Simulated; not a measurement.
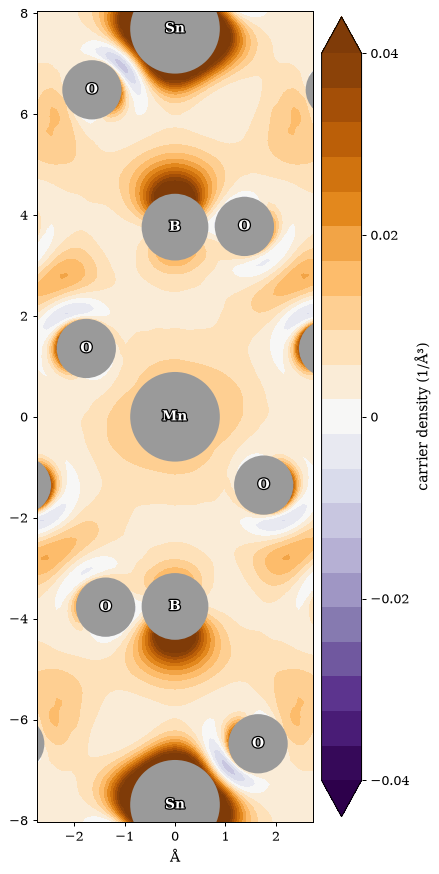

*MnSnB$_{2}$O$_{6}$. Where the extra electron sits when 0.25 electron is added to the 10-atom cell of the calculation (uniform compensating background, atoms fixed); the change of density for each carrier, counted positive where the carrier is: a map on the (010) plane of the conventional cell, with grey discs over the atomic cores. Cores are masked to 0.9 Å (Mn), 0.9 Å (Sn), 0.7 Å (B) and 0.6 Å (O).*

Space group R-3; spin-polarised.

Theory: DFT r2SCAN, scalar-relativistic, plane waves, PAW.

In a PAW calculation such maps are meaningful between the atoms, not at the nuclei.

```cif
data_structure
_symmetry_space_group_name_H-M 'P 1'
_symmetry_Int_Tables_number 1
_cell_length_a 4.7810
_cell_length_b 4.7810
_cell_length_c 15.3810
_cell_angle_alpha 90.000
_cell_angle_beta 90.000
_cell_angle_gamma 120.000
_cell_volume 304.48
loop_
_atom_site_label
_atom_site_type_symbol
_atom_site_fract_x
_atom_site_fract_y
_atom_site_fract_z
_atom_site_occupancy
Mn1 Mn 0.66667 0.33333 0.33333 1
Mn2 Mn 0.33333 0.66667 0.66667 1
Mn3 Mn 0.00000 0.00000 0.00000 1
Sn1 Sn 0.66667 0.33333 0.83333 1
Sn2 Sn 0.00000 0.00000 0.50000 1
Sn3 Sn 0.33333 0.66667 0.16667 1
B1 B 0.66667 0.33333 0.57773 1
B2 B 0.33333 0.66667 0.91107 1
B3 B 0.00000 0.00000 0.24440 1
B4 B 0.00000 0.00000 0.75560 1
B5 B 0.66667 0.33333 0.08893 1
B6 B 0.33333 0.66667 0.42227 1
O1 O 0.94667 0.31783 0.57863 1
O2 O 0.61333 0.65117 0.91197 1
O3 O 0.28000 0.98450 0.24530 1
O4 O 0.68217 0.62883 0.57863 1
O5 O 0.34883 0.96217 0.91197 1
O6 O 0.01550 0.29550 0.24530 1
O7 O 0.37117 0.05333 0.57863 1
O8 O 0.03783 0.38667 0.91197 1
O9 O 0.70450 0.72000 0.24530 1
O10 O 0.72000 0.01550 0.75470 1
O11 O 0.38667 0.34883 0.08803 1
O12 O 0.05333 0.68217 0.42137 1
O13 O 0.98450 0.70450 0.75470 1
O14 O 0.65117 0.03783 0.08803 1
O15 O 0.31783 0.37117 0.42137 1
O16 O 0.29550 0.28000 0.75470 1
O17 O 0.96217 0.61333 0.08803 1
O18 O 0.62883 0.94667 0.42137 1
```

### Describe the change of density.

Summed over atomic cells sized by the Bader volumes, the added electron divides as O about 70 %, Sn about 20 %, Mn about 10 % and B little; these cells fill 10 % (Mn), 10 % (Sn), under 10 % (B) and 80 % (O) of the volume.
Over the whole cell, outside the cores, it is densest at the edge of the masked cores of Sn and B.
The counter-flow of charge adds up to under 0.1 e for each carrier.
These are shares of the net change, screening included; the states that take the carrier can be more concentrated.
The cell's moment goes from 5.00 to 5.01 μB.

Run times: 3.4 min (electron) and 3.5 min (base cell), on 2 threads of Intel(R) Xeon(R) Processor @ 2.50GHz (Skylake/Cascade Lake), on a shared host.
